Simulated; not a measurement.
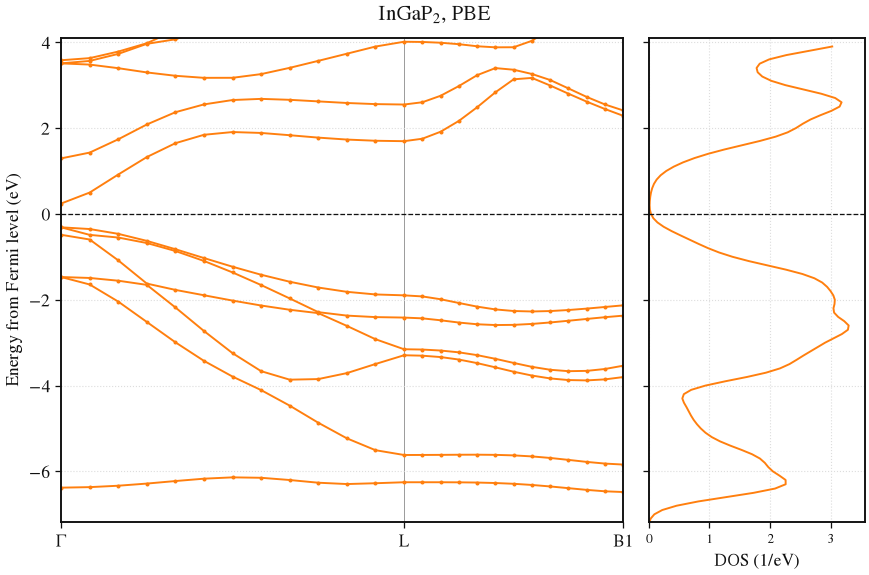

Band structure and density of states. Energies are counted from the Fermi level. The DOS curve is built from the levels of the k mesh with Gaussians 0.55 eV wide, which also blur the band edges; ripples of that width can come from the mesh.

System: InGaP₂, space group R3m, 4 atoms in the primitive cell.

```cif
data_structure
_symmetry_space_group_name_H-M 'P 1'
_symmetry_Int_Tables_number 1
_cell_length_a 7.0353
_cell_length_b 7.0353
_cell_length_c 7.0353
_cell_angle_alpha 33.497
_cell_angle_beta 33.497
_cell_angle_gamma 33.497
_cell_volume 94.46
loop_
_atom_site_label
_atom_site_type_symbol
_atom_site_fract_x
_atom_site_fract_y
_atom_site_fract_z
_atom_site_occupancy
In1 In 0.49975 0.49975 0.49975 1
Ga1 Ga 0.99978 0.99978 0.99978 1
P1 P 0.37004 0.37004 0.37004 1
P2 P 0.88043 0.88043 0.88043 1
```

Computed with an electronic-structure code: PBE, all-electron LAPW, no spin polarisation, no spin-orbit coupling, 8×8×8 k mesh, Fermi-Dirac smearing of 0.05 eV.

**Is there a gap? Give its size, its kind and where the band edges lie.**

The bands leave a gap. The gap along this path is 0.55 eV and direct: both edges lie at Γ.

**How many bands meet at the valence-band top?**

Two bands meet at the valence-band top at Γ: it is doubly degenerate (spin aside). The next level lies only 0.17 eV lower.

**What are the direct gaps at L, B1 and Γ?**

The direct gaps are 3.59 eV at L, 4.42 eV at B1 and 0.55 eV at Γ.

**How much do the top valence band and the lowest conduction band disperse along the path?**

The top valence band spans 2.0 eV and the lowest conduction band 2.9 eV.

Spin-orbit coupling is left out, which matters for In. LDA, GGA and most meta-GGA functionals understate gaps. The cell comes from a database of computed structures, and whether it is the stable form of this composition wasn't checked. In reduced coordinates of the cell that was run, L is (0.5, 0, 0) and B1 is (0.5, 0.187, −0.187).

Time and hardware: the PBE band structure behind this (4 atoms in its input) took 61 s of wall time on 2 threads of Intel Xeon at 2.7 GHz, with a peak memory of 0.61 GiB. The command was `dft run input.yaml --threads 2 --pin off --max-ram 6144MiB --backend cpu --events-out ev --progress --plain --runs-dir out`. The host was shared with other jobs. The program was a development build.
